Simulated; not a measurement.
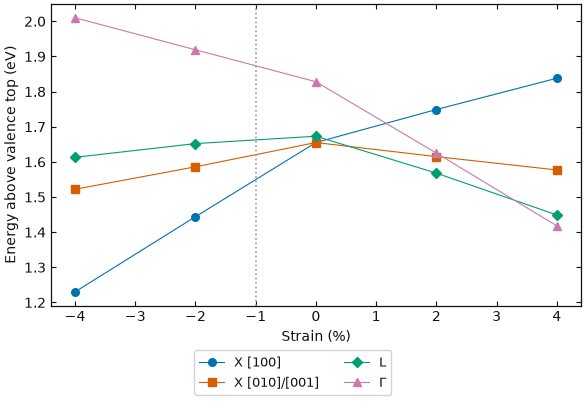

Lowest conduction level at each named k point, counted from the valence-band top at Γ. One run is left out (dotted line).

System: zincblende GaP, space group F-43m, 2 atoms in the primitive cell; unstrained, cubic a = 5.451 Å. The cell is strained along x by the value listed, with the other lengths fixed. The atoms are relaxed in each cell. Points keep the names of the unstrained cell; those that the strain makes unlike carry their directions on the cubic axes x, y, z. Computed with an electronic-structure code: PBE, built-in PAW, no spin polarisation, no spin-orbit coupling, 8×8×8 k mesh, 420 eV cutoff.

```csv
strain,X [100] (eV),X [010]/[001] (eV),L (eV),Γ (eV)
−4 %,1.23,1.52,1.61,2.01
−2 %,1.44,1.59,1.65,1.92
0 %,1.66,1.66,1.67,1.83
+2 %,1.75,1.61,1.57,1.62
+4 %,1.84,1.58,1.45,1.42
```

Q: What does the missing run, at −1 %, give?

A: Fits through the other points give 1.55 eV at X [100], 1.62 eV at X [010]/[001], 1.67 eV at L and 1.88 eV at Γ (parabolas). The run itself gives 1.55, 1.62, 1.66 and 1.87 eV, within 0.01 eV of the estimates.

Q: How does the strain split the X points of the conduction band?

A: Unstrained, the X points are equivalent. At −4 % the lowest conduction level is 1.23 eV at X [100] and 1.52 eV at X [010]/[001] above the valence top, a splitting of 0.29 eV, or 73 meV for each 1 % of strain on average.

The smallest gap over all k points computed is 1.18, 1.41, 1.53, 1.64, 1.57 and 1.42 eV in turn; it lies up to 0.05 eV under the lowest value plotted. The strain splits the threefold valence top at Γ, and levels count from its highest part. The relaxation stopped at its first step, so nothing moved. LDA, GGA and most meta-GGA functionals understate gaps. Measured GaP has its conduction bottom near X; the order of its valleys hangs on the functional and the volume.

Cost: 6 timed runs behind this (PBE relaxation; inputs of 2 atoms) took 1.2 to 2.4 s of wall time each (median 2.1 s), on 2 threads of Arm Neoverse V2 or Intel Xeon Platinum 8259CL (Skylake/Cascade Lake). Launch command: `dft run input.yaml --threads 2 --pin off --max-ram 5632MiB --backend cpu --events-out ev --progress --plain --runs-dir out`. The hosts were shared, so the times are rough. The program was a development build.
